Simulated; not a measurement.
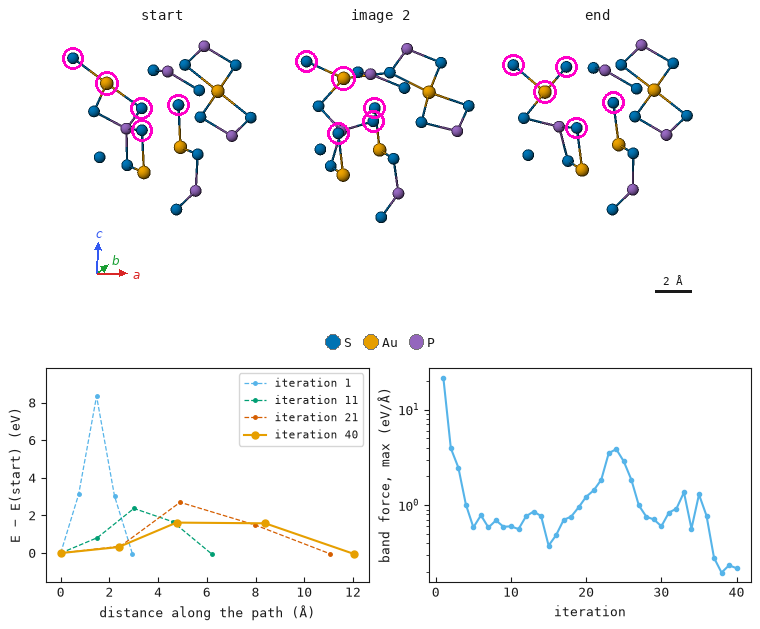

A nudged-elastic-band calculation for a defect cell of composition P$_{4}$Au$_{4}$S$_{15}$ with an S vacancy (23 atoms in the cell). Images are numbered from 0 (start) to 4 (end). The plot follows the band through its iterations. A ball-and-stick model of the atoms within 5.5 Å of the middle of the path, seen slightly off an axis. The atoms that move most are ringed. Bonds to atoms that aren't drawn are left out.

Level of theory: DFT, PAW plane waves, PBE. Set-up: plane-wave cutoff 420 eV; k-point mesh 2 × 2 × 2; Fermi-Dirac smearing 0.1 eV; 3 movable images; climbing image; force threshold 0.1 eV/Å; iteration limit 40.

### Did the band converge, and can the barrier be trusted?

The result isn't final. The band hadn't converged when the run stopped after 40 iterations. The largest component of the band force went from 22 to 0.22 eV/Å. The barrier read from it is provisional: over the last two iterations the highest image moved from 1.65 eV to 1.62 eV. The force threshold of 0.1 eV/Å is loose, so the barrier is approximate. The first iteration put the highest image at 8.35 eV. The highest point, image 2, lies 1.62 eV above the start and 1.67 eV above the end; the end is at −0.05 eV relative to the start.

Limits of the set-up: the periodic images lie only 7.0 Å apart, so the values are limited by the cell's size.

The run took 8.4 min on 4 threads of AMD EPYC 9R45 96-Core Processor (Zen 5) (shared host), peak memory 3.2 GiB.
